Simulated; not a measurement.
KMgAs (space group P4/nmm, No. 129). Coordinates: the input geometry of an electronic-structure calculation (not necessarily at equilibrium).

```
CELL_PARAMETERS angstrom
4.55263 0.00000 0.00000
0.00000 4.55263 0.00000
0.00000 0.00000 7.73357
ATOMIC_POSITIONS crystal
K 0.50000 0.00000 0.35721
K 0.00000 0.50000 0.64279
Mg 0.50000 0.50000 0.00000
Mg 0.00000 0.00000 0.00000
As 0.50000 0.00000 0.80898
As 0.00000 0.50000 0.19102
```

Bonds are taken as As–Mg below 3.1 Å; K is left out of the net, as the electropositive filling of the structure. The graph is simplified in the usual way: terminal and isolated atoms are pruned, two-connected atoms become edges.

What net does this leave?

The result is a uninodal 4-connected, two-periodic (layers) net: Mg and As are 4-connected nodes. It is the sql net, known from the square lattice. The layers lie parallel to (001).

| node | links | point symbol | coordination sequence |
| --- | --- | --- | --- |
| Mg and As | 4 | 4⁴·6² | 4 8 12 16 20 24 28 32 36 40 |

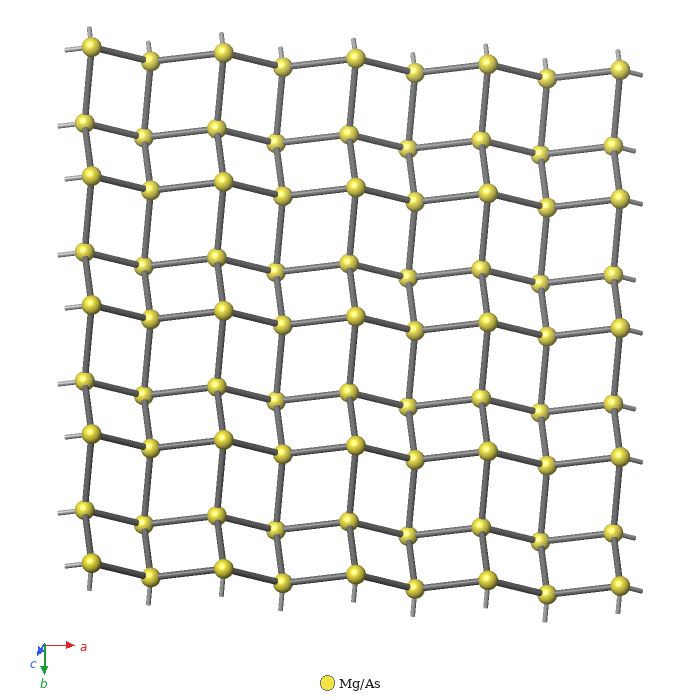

Nodes are coloured by topological kind. One layer is drawn. Edges to nodes outside the piece are drawn as stubs.

Timing: the PBE single point behind this (18 atoms in its input) took 4.1 s (wall time) on 4 threads of Intel Xeon Platinum 8488C (Sapphire Rapids), with a peak memory of 1.4 GiB. The host was shared with other jobs. The program was a development build.
